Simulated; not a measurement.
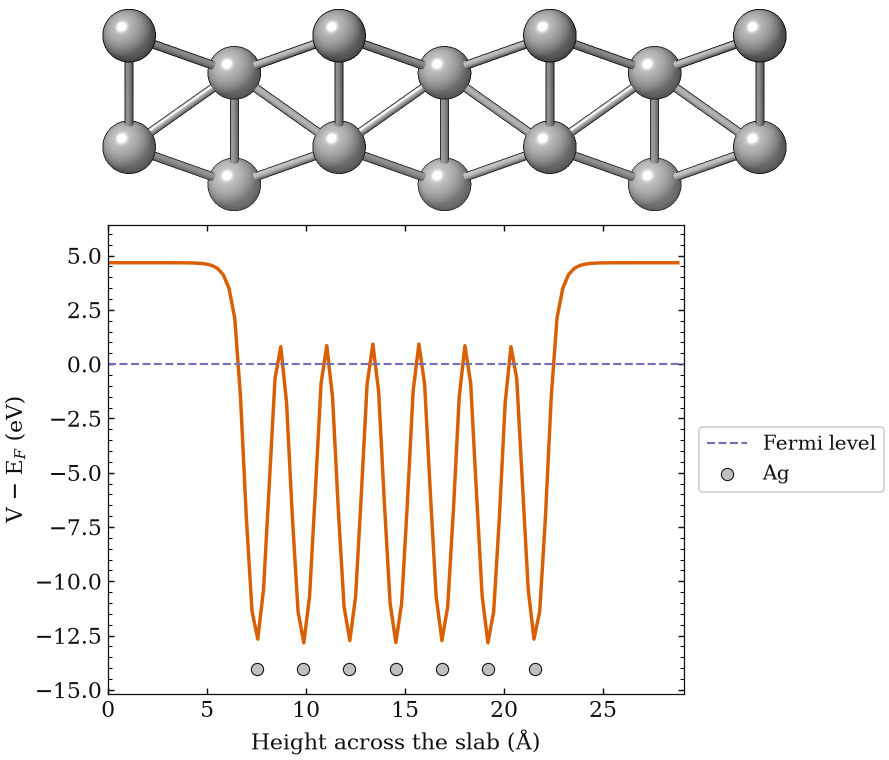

What does the plot show?

Plane-averaged electrostatic potential energy of an electron across the slab; circles at the bottom mark the heights of the atoms (positions after relaxation). The structure is drawn too. System: a (001) slab cut from Ag (P6_3/mmc), 7 atoms in the cell. Level of theory: DFT PBEsol, scalar-relativistic, plane waves, PAW, no spin polarisation, 12×12×1 k mesh, Gaussian smearing of 0.1 eV.

The work function is 4.67 eV, the same on both faces. The two vacuum levels agree, so the slab has no net dipole along its normal. The outermost atoms are 14.0 Å apart, which leaves 15.0 Å of vacuum in a cell 29.1 Å high.

Cost: the PBEsol relaxation behind this took 48 s (wall time) on one thread of Intel Xeon 6975P-C (Granite Rapids). Shared host; development build.
